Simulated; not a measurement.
Scan of the k-point mesh.
System: TaO$_{2}$ (P4_2/mnm, 6 atoms in the cell).
Method: DFT PBEsol, scalar-relativistic, plane waves, PAW; cutoff 420 eV, Gaussian smearing of 0.1 eV.
ΔE is the free energy less its value at the densest setting, 12×12×20.
Dashed lines or grey bands mark the tolerance: 1 meV/atom and 0.005 eV/Å.
On logarithmic panels, open markers lie below the reference value and filled ones above.
The atoms sit off their equilibrium sites.
Values: 1×1×1, 2×2×2, 2×2×4, 4×4×4, 4×4×6, 4×4×8, 6×6×10, 8×8×12, 8×8×14, 10×10×16, 12×12×18 and 12×12×20.

### How do the results converge (to 1 meV/atom and 0.005 eV/Å)?

The free energy is within 1 meV/atom of the densest setting's value from 8×8×12 on. It is off by 1100 meV/atom at 1×1×1, 25 meV/atom at 4×4×4 and 1.9 meV/atom at 6×6×10. The largest force at the last setting but one, 12×12×18, is still more than 0.005 eV/Å from the densest setting's value, so the scan doesn't show it converged. It is off by 4.1 eV/Å at 1×1×1, 0.032 eV/Å at 4×4×8 and 0.026 eV/Å at 12×12×18. The system is metallic at this level.

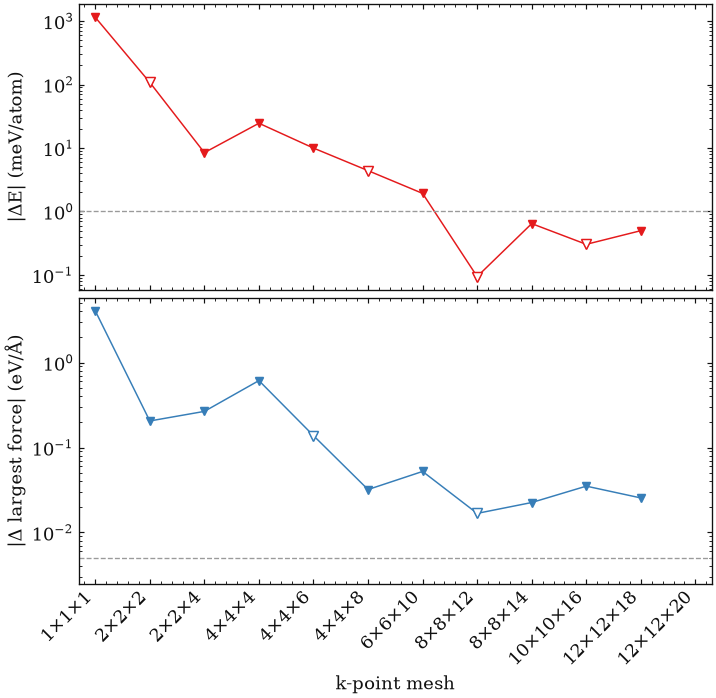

Run times: 12 timed runs behind this (PBEsol single point; inputs of 6 atoms) took 2.1 to 77 s of wall time each (median 10 s), on one thread of Intel Xeon Platinum 8375C (Ice Lake) or Intel Xeon at 2.5 GHz (Skylake/Cascade Lake). The hosts were shared, and the program was a development build.
